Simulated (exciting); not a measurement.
# Energy of TiMo along an even scaling of the cell

System: TiMo (Cmmm, 2 atoms in the cell).
Method: Kohn-Sham DFT of a periodic cell, PBEsol, all-electron LAPW+lo, shipped species files, no spin polarisation (exciting sodium).

The 7 runs differ only in the geometry, by an even scaling of the cell at fixed fractional positions. The structure derives from a Materials Project entry.

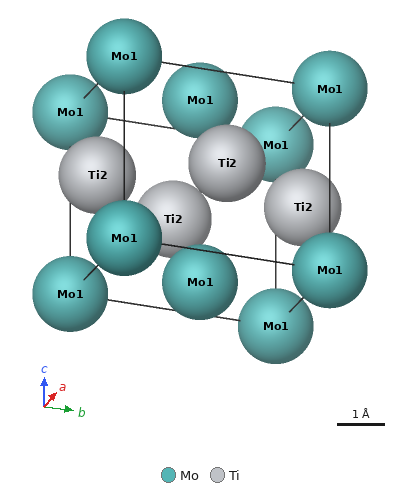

Figure 1. The structure of run 4 (spheres-only view of the cell 2 times as large as that of the calculation, set on its symmetry axes, seen at an oblique angle; atoms are numbered from 1 in the order of the input). An atom can appear more than once, as a periodic image.

**Input of run 4**
```
<input>
  <title>TiMo</title>
  <structure speciespath="./" tshift="false">
    <crystal scale="1">
      <basevect>3.011414639872 -4.460552714982 0.000000000000</basevect>
      <basevect>3.011414639872 4.460552714982 0.000000000000</basevect>
      <basevect>0.000000000000 0.000000000000 8.032699473484</basevect>
    </crystal>
    <species speciesfile="Mo.xml" rmt="2.3">
      <atom coord="0.000000000000 0.000000000000 0.000000000000"/>
    </species>
    <species speciesfile="Ti.xml" rmt="2">
      <atom coord="0.500000000000 0.500000000000 0.500000000000"/>
    </species>
  </structure>
  <groundstate do="fromscratch" ngridk="10 10 6" rgkmax="9" gmaxvr="14" lmaxapw="10" lmaxmat="10" lmaxvr="8" xctype="GGA_PBE_SOL" stype="Fermi Dirac" swidth="0.00183747" nempty="18" ValenceRelativity="iora*" epsengy="1e-05" epspot="1e-05" maxscl="60" tforce="true" outputlevel="normal"/>
  <properties>
    <chargedensityplot>
      <plot3d>
        <box grid="15 15 22">
          <origin coord="0 0 0"/>
          <point coord="1 0 0"/>
          <point coord="0 1 0"/>
          <point coord="0 0 1"/>
        </box>
      </plot3d>
    </chargedensityplot>
    <elfplot>
      <plot3d>
        <box grid="15 15 22">
          <origin coord="0 0 0"/>
          <point coord="1 0 0"/>
          <point coord="0 1 0"/>
          <point coord="0 0 1"/>
        </box>
      </plot3d>
    </elfplot>
    <exccplot>
      <plot3d>
        <box grid="15 15 22">
          <origin coord="0 0 0"/>
          <point coord="1 0 0"/>
          <point coord="0 1 0"/>
          <point coord="0 0 1"/>
        </box>
      </plot3d>
    </exccplot>
  </properties>
</input>
```

Command:
```bash
OMP_NUM_THREADS=1 exciting_smp
```

Lattice vectors (Å) and fractional positions of run 4:
```
   1.593572   -2.360423    0.000000
   1.593572    2.360423    0.000000
   0.000000    0.000000    4.250722
Mo  0.000000  0.000000  0.000000
Ti  0.500000  0.500000  0.500000
```

Run 5 has the same physical settings and fractional positions; its lattice vectors (Å) are:
```
   1.604126   -2.376055    0.000000
   1.604126    2.376055    0.000000
   0.000000    0.000000    4.278873
```

**Results, with one run withheld**

| run | volume per atom (Å³) | free energy per atom, from the lowest run given (meV) |
| --- | --- | --- |
| 1 | 15.030 | 5.55 |
| 2 | 15.350 | 0.00 |
| 3 | 15.669 | 2.32 |
| 4 | 15.989 | 11.91 |
| 5 | 16.309 | ? |
| 6 | 16.629 | 50.04 |
| 7 | 16.948 | 77.34 |

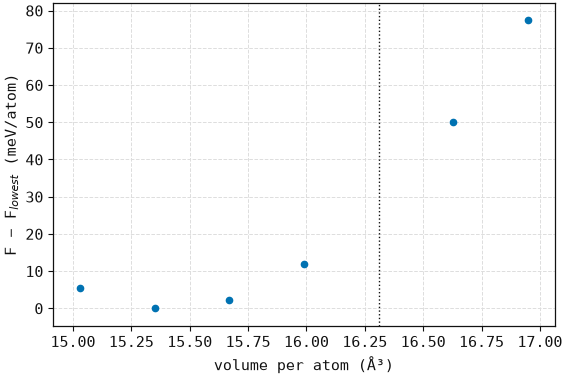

Figure 2. Free energy per atom of the runs given; the dotted line marks run 5.

Estimate the energy of run 5 from the others.

A cubic polynomial in V^(−2/3) (the Birch–Murnaghan form), fitted to the 6 runs given, misses them by at most 0.02 meV per atom. With x = V^(−2/3) − 0.15807 Å⁻², it reads F = 8.984 − 5356.1 x + 7.8674e+05 x² − 6.0079e+05 x³ (meV per atom). At run 5 it gives 28.01 meV per atom, and the run itself gives 27.99. The fit has its minimum at 15.410 Å³ per atom, where V d²F/dV² gives 188 GPa. Cell shape and fractional positions are held, so this is the stiffness under even scaling; the relaxed bulk modulus wasn't computed.

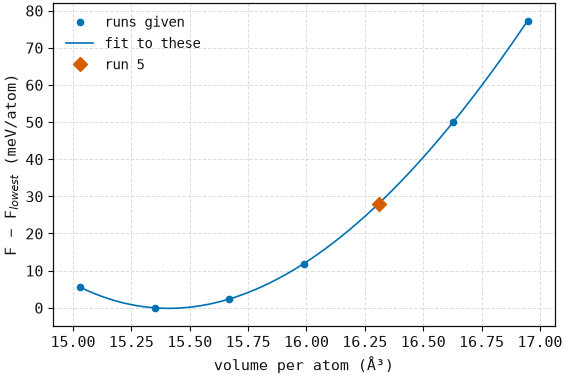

Figure 3. The fit and the withheld run.

**Some lines of the output (run 5)**
```
[...]
 Total energy                               :     -4900.31480711
 Fermi energy                               :         0.41891893
 DOS at Fermi energy (states/Ha/cell)       :        60.95816141
 Absolute change in total energy   (target) :  0.328216E-04  ( 0.100000E-04)
 Total energy                               :     -4900.31480658
 DOS at Fermi energy (states/Ha/cell)       :        60.95817901
 Absolute change in total energy   (target) :  0.526363E-06  ( 0.100000E-04)
 Total energy                               :     -4900.31480864
 Fermi energy                               :         0.41891892
 DOS at Fermi energy (states/Ha/cell)       :        60.95818079
 Absolute change in total energy   (target) :  0.206061E-05  ( 0.100000E-04)
 Total energy                               :     -4900.31481015
 Fermi energy                               :         0.41891894
 DOS at Fermi energy (states/Ha/cell)       :        60.95817670
```

Wall times with 2 atoms in the input: PBEsol equation of state (6 runs), 7 to 10 min each; PBEsol single point, 10 min. They ran on one thread of Arm Neoverse N1. The times give a sense of scale, and aren't a controlled comparison. The hosts were shared with other jobs.
